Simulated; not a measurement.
# CrTe: what the fields show

Input file:

```
crystal:
  lattice:
    - [3.84005636, 0.0, 0.0]
    - [-1.92002818, 3.32559013, 0.0]
    - [0.0, 0.0, 5.8766034]
  atoms:
    - { symbol: Cr, position: [0.0, 0.0, 0.0], spin: 3.46 }
    - { symbol: Cr, position: [0.0, 0.0, 0.5], spin: 3.46 }
    - { symbol: Te, position: [0.3333, 0.6667, 0.25] }
    - { symbol: Te, position: [0.6666, 0.3333, 0.75] }
kpoints:
  mp_grid: { grid: [3, 3, 2], shift: [0, 0, 0] }
magnetization:
  spin_polarized: true
scf:
  occupations: { method: methfessel_paxton, width: 0.0417 }
hamiltonian:
  pseudopotentials: { kind: paw }
  xc: pbe0
basis:
  ecutwfc: 420
  fft_grid_basis: typed
output:
  forces: true
  stress: true
  eigenvalues: true
  bader: true
  populations: true
  elf: true
  write_potential: true
  volumetric_format: npy
  dos:
    e_range: [-12, 8]
    de: 0.05
    projected: { site_lists: { Cr: [Cr], Te: [Te] } }
    method: { smearing: { sigma: 0.1, scheme: gaussian } }
  write_density: true
```

Launched as:

```sh
dft run input.yaml --threads 2 --pin off --max-ram 5120MiB --backend cpu --events-out ev --progress --plain --runs-dir out
```

Below, planes, directions and counts refer to the conventional cell (a = 3.84 Å, b = 3.84 Å, c = 5.88 Å, α = 90.00°, β = 90.00°, γ = 120.00°).

Space group P6₃/mmc; computed pressure about 11 GPa in this cell; not the lowest SCF solution found, which lies 7 meV/atom lower; spin-polarised.

These are results of DFT, PAW plane waves, PBE0, not measurements.

Core electrons are frozen (PAW), and the valence fields are smoothed inside the atomic spheres.

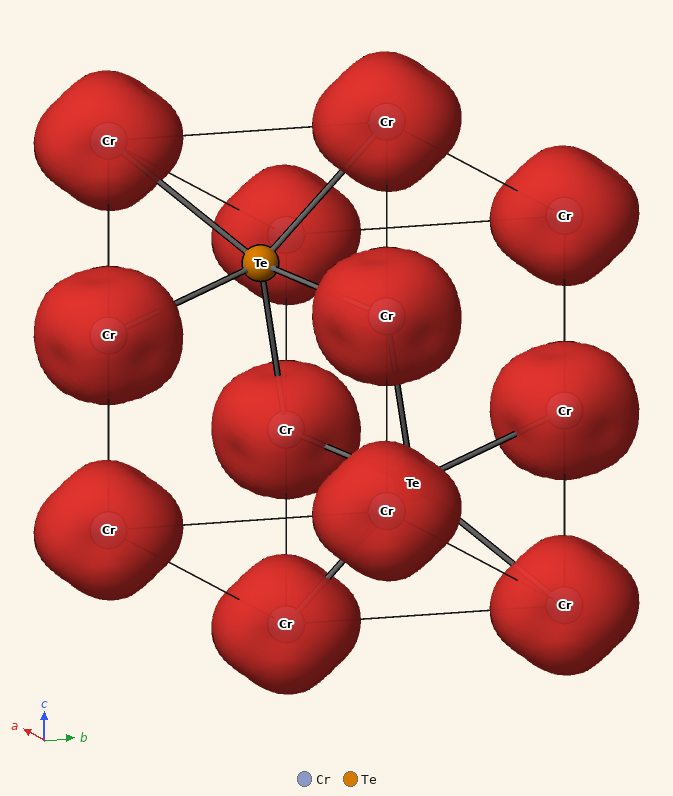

Figure 1. Isosurfaces of the spin density (up minus down) at +0.15 (red) and −0.15 e/Å³ (blue), seen at an oblique angle. Sticks mark near contacts.

Question: Describe the spin distribution.

Answer: The spin density sits on Cr: +3.0 μB (×2) in one cell of 4 atoms, with smaller moments on Te (up to −0.18 μB): parallel moments (a ferromagnetic arrangement) in this solution. The cell of the calculation (4 atoms) carries 5.7 μB of net spin moment. Only one sign reaches the isovalue.

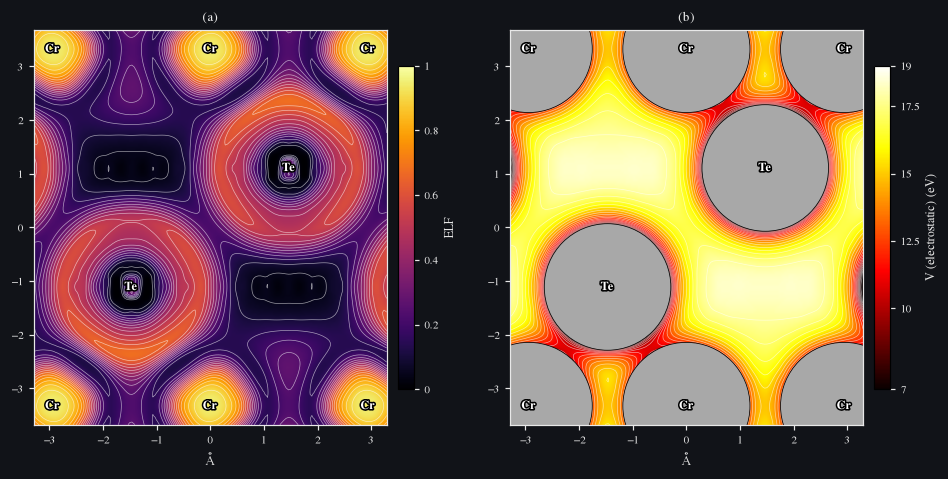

Figure 2. (a) ELF; (b) electrostatic potential energy of an electron on the (110) plane of the conventional cell. Grey discs cover the atomic cores in the potential map.

Question: Interpret the plot.

Answer: Atoms in the plane: Cr and Te. Cr–Te (2.66 Å): the ELF is about 0.60 at the midpoint. The features right at Cr lie inside the PAW spheres, where the map follows smoothed inner orbitals and isn't to be read closely. Outside the cores the potential energy rises away from the atoms and is highest about 2.2 Å from the nearest atoms; its zero is arbitrary.

Question: What Bader charges does the calculation give?

Answer: Electrons move from Cr towards Te. Bader charges: Cr +0.80 and Te −0.80 e.

The run behind this (4 atoms in its input) took 74 s of wall time on 2 threads of Arm Neoverse V1, with a peak memory of 0.7 GiB. The host was shared with other jobs. The program was a development build.
